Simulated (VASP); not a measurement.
## Electronic structure of Ti (slab) in real space

```yaml
crystal:
  lattice:
    - [2.81935, 0.00000, 0.00000]
    - [-0.93978, 2.65811, 0.00000]
    - [0.00000, 0.00000, 21.32597]
  atoms:
    - { symbol: Ti, position: [0.50000, 0.50000, 0.18756] }
    - { symbol: Ti, position: [0.00000, 0.00000, 0.28927] }
    - { symbol: Ti, position: [0.50000, 0.50000, 0.39041] }
```

Computed with Kohn-Sham DFT of a periodic cell, PBE, VASP PAW PBE potentials, recommended in VASP.

Core electrons are frozen (PAW), and the valence fields are smoothed inside the atomic spheres.

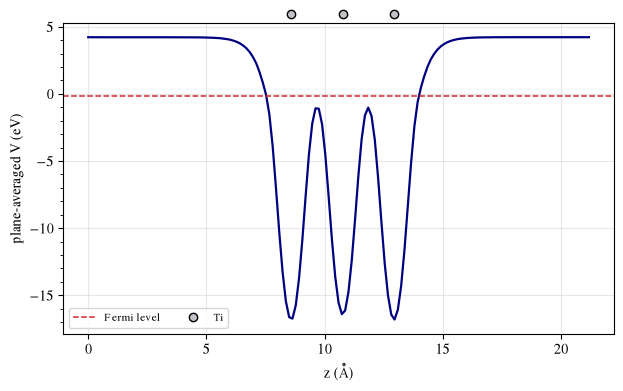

Figure 1. Plane average of the electrostatic potential energy of an electron across the slab. Circles mark the heights of the atoms.

Q: How far above the Fermi level of the calculation is the vacuum level?

A: 4.4 eV.

Q: What are the slab's thickness and the vacuum gap?

A: The outermost nuclei are 4.3 Å apart, in 3 atomic planes; the rest of the cell's height, 17.0 Å, is vacuum.

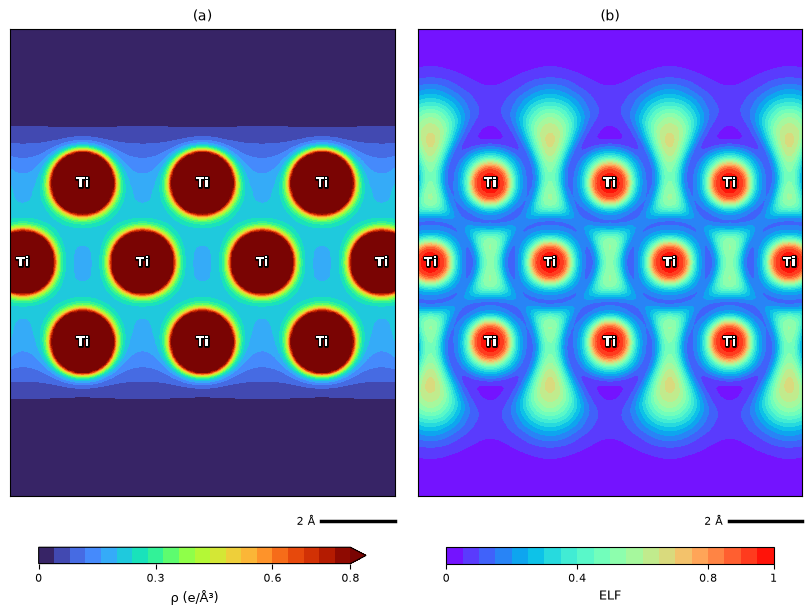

Figure 2. (a) valence pseudo-density; (b) ELF on the (11̄0) plane of the calculation cell, a cut from vacuum to vacuum.

Q: Describe what can be read from this map.

A:
- Atoms in the plane: Ti.
- Ti–Ti (2.70 Å): ρ at the midpoint is about 0.23 e/Å³; the ELF is about 0.20 at the midpoint: no shared electron pair shows on this line.
- The density dies away to nearly zero in the vacuum.
- The features right at Ti lie inside the PAW spheres, where the map follows smoothed inner orbitals and isn't to be read closely.

Cost: the PBE single point behind this (3 atoms in its input) needed 8.1 min of wall time on one MPI rank of Intel Xeon Platinum 8488C (Sapphire Rapids). Launch command: `mpirun -np 1 vasp_std > vasp.out`. The host was shared with other jobs.
